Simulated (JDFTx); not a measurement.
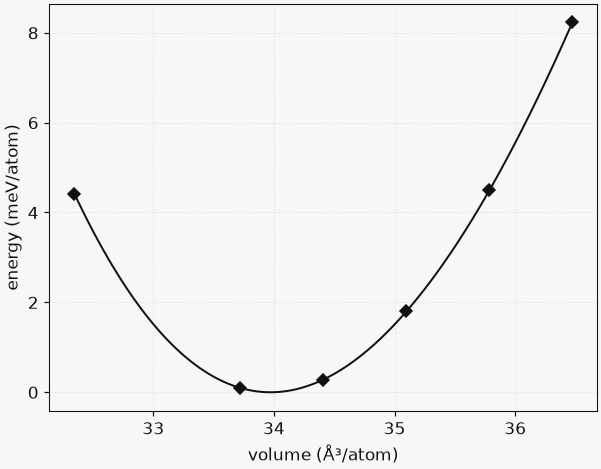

Figure. Energy against volume for RbAu, space group Pm-3m (No. 221).

A third-order Birch–Murnaghan fit gives V0 = 33.97 Å³/atom, B0 = 16.5 GPa and B′ = 5.0. The energy is 4.42 meV/atom at volume 32.35 Å³/atom and 8.23 meV/atom at 36.47 Å³/atom; the lowest computed point is at volume 33.72 Å³/atom (0.10 meV/atom), and no other minimum shows.

How it was computed, with JDFTx 1.7.0 (patched build): plane-wave DFT, no spin polarisation; energies at scaled volumes of the given cell, shape and fractions fixed, counted from the fit's minimum, third-order Birch-Murnaghan fit. Level: r2SCAN.

```csv
setting,value
k mesh,5×5×5
occupations,Fermi–Dirac
smearing width,0.05 eV
potentials,SG15 PBE 1.2
wave cutoff,1088 eV
density cutoff,8708 eV
```

Cell as given: a = 4.098 Å, b = 4.098 Å, c = 4.098 Å, α = 90.00°, β = 90.00°, γ = 90.00°; 2 atoms.

Keep in mind: coarse mesh; metagga forces on grid; spin-orbit coupling left out, heavy elements.
